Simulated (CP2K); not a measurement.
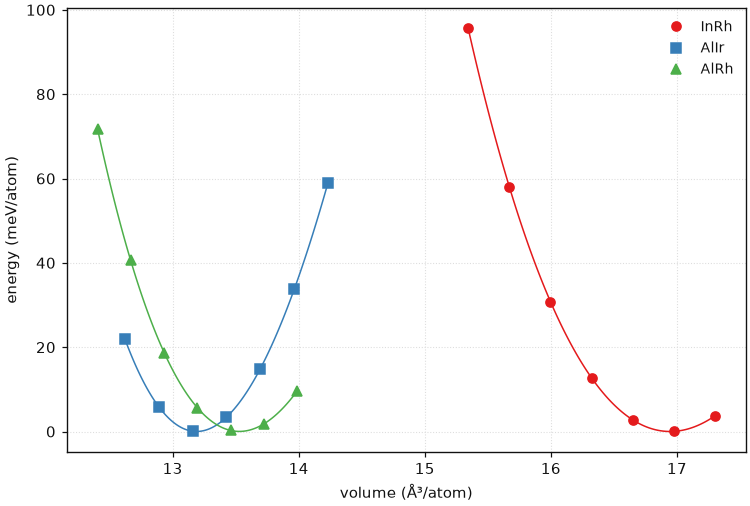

Plotted: energy against volume, with one curve for each compound, for AlIr, AlRh and InRh (all in space group Pm-3m (No. 221)).

Computed with CP2K 2026.2: DFT in Gaussian orbitals with a plane-wave density, no spin polarisation; energies at scaled volumes of the given cell, shape and fractions fixed, counted from the fit's minimum, third-order Birch-Murnaghan fit. Level: r2SCAN.

```
       setting                         value
   occupations                   Fermi–Dirac
    potentials  GTH SCAN with UZH TZVP basis
density cutoff                       9184 eV
```

Settings that differ: InRh: k mesh 8×8×8, smearing width 0.0259 eV; AlIr: k mesh 9×9×9, smearing width 0.05 eV; AlRh: k mesh 9×9×9, smearing width 0.05 eV.

**Order the curves by fitted equilibrium volume, smallest first.**

AlIr 13.190, AlRh 13.529, InRh 16.945 Å³/atom.

**Order the curves by fitted bulk modulus, smallest first.**

InRh 165.2, AlRh 210.0, AlIr 264.2 GPa.

Cost: 3 timed runs behind this (r2SCAN equation of state; inputs of 2 atoms) took 6.1 to 28 min of wall time each, on one thread of various Arm Neoverse and Intel Xeon processors. The hosts were shared, so the times are rough.
